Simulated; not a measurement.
System: Ga₂SeS, space group P-3m1 (No. 164).

Starting cell:
```yaml
crystal:
  lattice:
    - [-3.65784, 0.00000, 0.00000]
    - [-1.82892, -3.16778, 0.00000]
    - [0.00000, 0.00000, 16.20976]
  atoms:
    - { symbol: Ga, position: [0.33333, 0.33333, 0.81881] }
    - { symbol: Ga, position: [0.66667, 0.66667, 0.18119] }
    - { symbol: Ga, position: [0.66667, 0.66667, 0.33137] }
    - { symbol: Ga, position: [0.33333, 0.33333, 0.66863] }
    - { symbol: Se, position: [0.66667, 0.66667, 0.89365] }
    - { symbol: Se, position: [0.33333, 0.33333, 0.10635] }
    - { symbol: S, position: [0.33333, 0.33333, 0.39575] }
    - { symbol: S, position: [0.66667, 0.66667, 0.60425] }
```

Calculation: rigid slide of a crystal across a plane by tilting cell vector c, one fault a cell, unrelaxed, by plane-wave density functional theory with PAW datasets, free energies less that of the undisturbed cell; scalar-relativistic. Level: PBEsol, no spin polarisation.

- wave cutoff: 420 eV
- k mesh: 8×8×2
- occupations: Gaussian
- smearing width: 0.05 eV
- k shift: (0, 0, 0) (mesh steps)
- start: relaxed
- height of the cut: 0 (fraction of cell vector c)
- slip vector: (1, 0) (multiples of cell vectors a and b)

The points at slip 0.6, 0.7, 0.8 and 0.9 follow from computed ones by symmetry.

What does the calculation give for the fault energy and shear traction against slip? The slip takes the values 0.0, 0.1, 0.2, 0.3, 0.4, 0.5, 0.6, 0.7, 0.8, 0.9.

The highest fault energy among the points, a lower bound to the barrier to rigid slip along this vector, is 43.7 mJ/m² at slip 0.5; no local minimum, hence no metastable fault, shows among the points. The shear traction goes from 0.00 GPa at slip 0.0 to −0.20 GPa at 0.9, not monotonically, with a high of 0.37 GPa at 0.3 and a low of −0.37 GPa at 0.7. The spacing at cut is 3.45 Å.

| slip (fraction of the slip vector) | fault energy (mJ/m²) | shear traction (GPa) |
| --- | --- | --- |
| 0.0 | 0.0 | 0.00 |
| 0.1 | 3.7 | 0.20 |
| 0.2 | 14.0 | 0.34 |
| 0.3 | 27.5 | 0.37 |
| 0.4 | 39.1 | 0.24 |
| 0.5 | 43.7 | 0.00 |
| 0.6 | 39.1 | −0.24 |
| 0.7 | 27.5 | −0.37 |
| 0.8 | 14.0 | −0.34 |
| 0.9 | 3.7 | −0.20 |

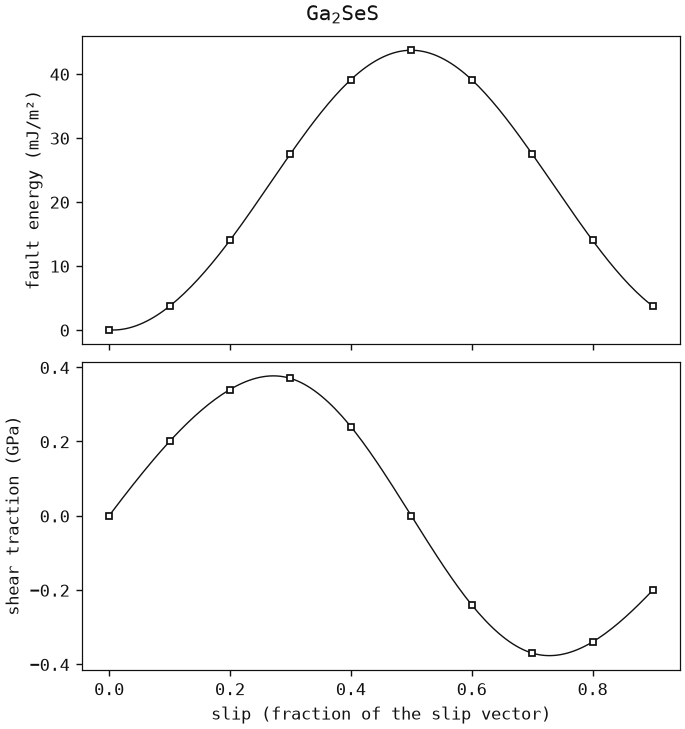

Timing: 6 of the runs behind this (PBEsol single point; inputs of 8 atoms) needed 5.8 to 27 s of wall time each (median 19 s), on 2 threads of Arm Neoverse V1. Launch command: `dft run input.yaml --threads 2 --pin off --max-ram 5120MiB --backend cpu --events-out ev --progress --plain --runs-dir out`. The hosts were shared, so the times are rough. The program was a development build.
